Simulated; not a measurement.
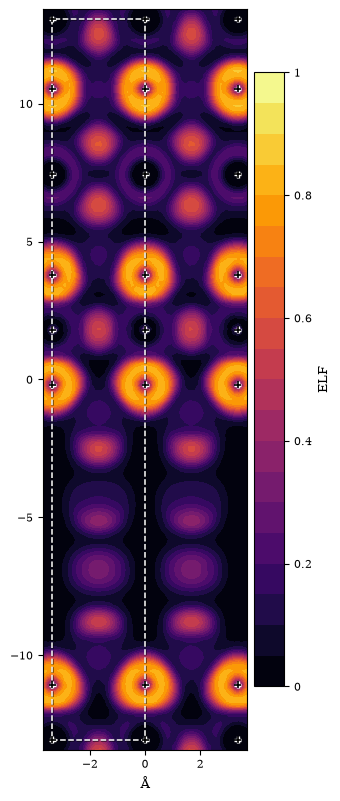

The ELF on a plane through atoms (crosses mark nuclei in the plane).

Theory: DFT PBEsol, scalar-relativistic, plane waves, PAW.

Candidates:
A. CdTe (slab), a = 4.64 Å, b = 4.64 Å, c = 24.97 Å, α = 90.00°, β = 90.00°, γ = 120.00°. 
B. ZnInGaO4, a = 3.36 Å, b = 3.36 Å, c = 26.14 Å, α = 90.00°, β = 90.00°, γ = 120.00°. Space group R3m; a cell that goes back to a database of computed crystals (as listed there, or changed since), not necessarily the ambient phase; computed pressure about −7 GPa in this cell.

Question: Which candidate gave the map?

Answer: Candidate B: ZnInGaO4 on the (100) plane of the conventional cell, which holds Zn, In, Ga and O. Zn–O (2.01 Å): the ELF peaks at about 0.85 in the valence shell of O, 0.6 Å from its nucleus, and is about 0.25 at the midpoint: no shared electron pair shows on this line. Ga–O (1.98 Å): the ELF peaks at about 0.85 in the valence shell of O, 0.6 Å from its nucleus, and is about 0.35 at the midpoint.

Wall time of the runs: PBEsol cell relaxation (2 atoms), 11 s on 4 threads of Arm Neoverse N1; PBEsol single point (7 atoms), 49 s on 2 threads of Arm Neoverse V1. This isn't a like-for-like benchmark. The hosts were shared, so the times are rough. The program was a development build.
